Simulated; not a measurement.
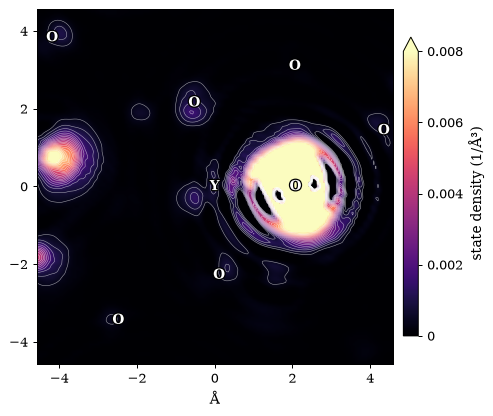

Figure. Y on a magnesium site in MgO2 (48-site supercell, relaxed). Density of the Kohn–Sham states between +0.70 and +0.78 eV from the Fermi level (set midway between the highest filled and lowest empty level), scaled to one electron: a map on a plane through the defect site (centre) and two of its neighbours; periodic copies of the defect may show near the edges.

Host space group Pa-3; k mesh 2×2×2, Gaussian smearing of 0.05 eV; spin-polarised. The Y atom has relaxed 0.3 Å away from where it was put; distances are from its end position. The host cell comes from a database of computed structures, not from a measurement. Periodic copies of the defect are only 8.4 Å apart, so its states may overlap. The defect started at one place with small seeded moments; other sites and spin states weren't tried.

These are results of DFT PBE, scalar-relativistic, plane waves, PAW, not measurements.

Core electrons are frozen (PAW), so the fields are smoothed inside the atomic spheres.

Describe this state.

Answer. The state is localised: about 85 % of it stands above the even share that like atoms far from the site hold, and about 45 % lies on the seven atoms within 2.4 Å of the site, out of 48. The largest shares are on one O atom 2.6 Å from the site (45 %) and one O atom 2.1 Å from the site (45 %).
- Shares are sums over atomic cells sized by the Bader volumes.
- Projected on a minimal set of atomic orbitals, a measure other than the cells, its character is O 2p (95 %).
- The window holds 1 spin-orbital, empty, all of one spin.
- The perfect supercell's gap on this k mesh is 4.0 eV (semilocal functionals narrow gaps, and a coarse mesh can miss the band edges).

Timing: 4 timed runs behind this (inputs of 48 atoms) needed 2.9 s to 2.2 min of wall time each, on 4 threads of Intel Xeon 6975P-C (Granite Rapids). Launch command: `dft run input.yaml --threads 4 --pin off --max-ram 10240MiB --backend cpu --events-out ev --progress --plain --runs-dir out`. The machines were shared with other jobs. The program was a development build.
